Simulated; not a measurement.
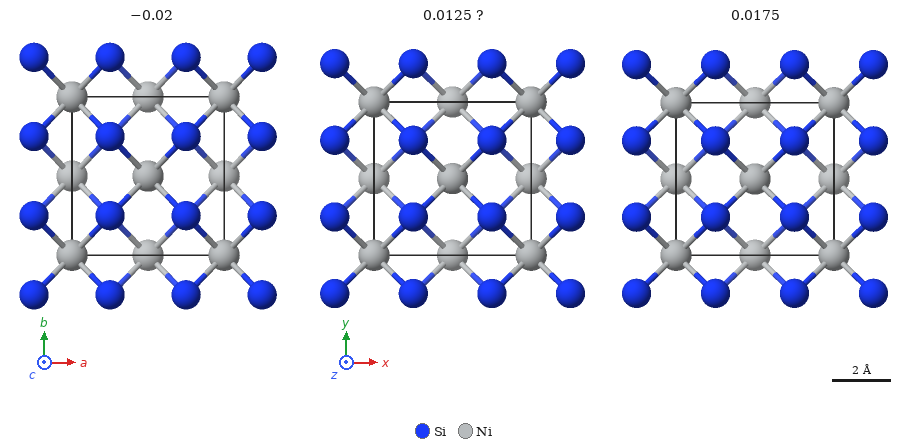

A scan of crystalline Si$_{2}$Ni (Fm-3m): the cell is strained along x and oppositely along y, with the atoms kept at their fractional coordinates. x, y and z are the Cartesian axes of the input. Style: ball-and-stick. Shown: the conventional cell (4 times the calculation's cell), along the c axis. Lengths and directions refer to the drawn axes.

Computed with an electronic-structure code, DFT PBEsol, scalar-relativistic, plane waves, PAW. (plane-wave cutoff 420 eV; k-point mesh 16 × 16 × 16; occupations gaussian; smearing width 0.15 eV; no spin polarisation). Energies (free energies at the smearing named) are counted from the relaxed crystal.

```
 strain  E − E(ref) (meV/atom)
−0.0200                   1.80
−0.0100                   0.44
 0.0000                   0.00
 0.0025                   0.03
 0.0050                   0.11
 0.0075                   0.25
 0.0125                      ?
 0.0150                   1.00
 0.0175                   1.37
```

> One row is withheld. What is its energy?

A straight line between the two neighbours gives 0.75 meV/atom. A cubic through the four nearest rows (0.0050, 0.0075, 0.0150, 0.0175) gives, with Lagrange weights, (−0.2000)(0.11) + (0.5000)(0.25) + (1.0000)(1.00) + (−0.3000)(1.37) = 0.69 meV/atom. The calculation gives 0.69 meV/atom, so the cubic is right to the digits shown and the straight line 0.06 meV/atom too high, as the curve bends upwards here.

The whole profile:

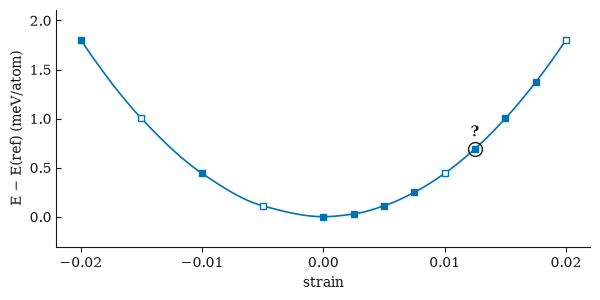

Time and hardware: 9 of the runs behind this (PBEsol single point; inputs of 3 atoms) took 5.3 to 32 s of wall time each (median 21 s), on one thread of Intel Xeon Platinum 8259CL (Skylake/Cascade Lake). Launch command: `dft run input.yaml --threads 1 --pin off --max-ram 2560MiB --backend cpu --events-out ev --progress --plain --runs-dir out`. The hosts were shared, and the program was a development build.
